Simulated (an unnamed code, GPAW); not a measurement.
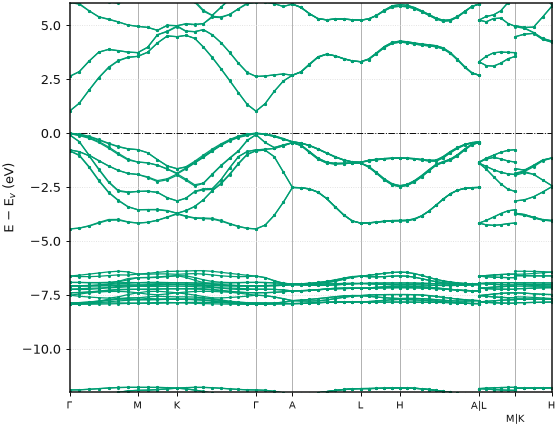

Band structure. Energies are counted from the top of the valence band.

Q: Which of these calculations gave it?
A. wurtzite CdS, space group P6_3mc (No. 186), 4 atoms in the cell (a = 4.150 Å, c = 6.737 Å (hexagonal axes)); PBEsol+SOC
B. Pt₃Ni, space group Pm-3m (No. 221), 4 atoms in the cell (cubic a = 3.855 Å); PBEsol
C. MoS₂, space group R3m (No. 160), 3 atoms in the primitive cell (a = 3.160 Å, c = 18.450 Å (hexagonal axes)); LDA

A: A. The bands leave a gap. The gap along this path is 1.02 eV and direct: both edges lie at Γ. The top valence band spans 1.7 eV and the lowest conduction band 3.6 eV. The direct gaps are 4.32 eV at M, 5.37 eV at H and 3.09 eV at A. A hexagonal (primitive) lattice: the path Γ–M–K–Γ–A–L–H–A|L–M|K–H runs through the special points of its Brillouin zone.

Method: PBEsol, PAW data sets generated in the run's folder for this functional, spin-orbit coupling, no magnetisation, 7×7×4 k mesh, 600 eV cutoff (GPAW 26.7.0).

Spin-orbit coupling was added after a scalar SCF, so levels and gaps hold it while energy, forces, pressure and moments don't. This program's spin-orbit splittings come out too wide for heavy elements. LDA, GGA and most meta-GGA functionals understate gaps.

Wall-clock times: LDA band structure in the unnamed code (3 atoms), 50 s on 2 threads, on Arm Neoverse V2 or Intel Xeon Platinum 8259CL (Skylake/Cascade Lake). The hosts were shared, so the times are rough. One program was a development build of the unnamed code.
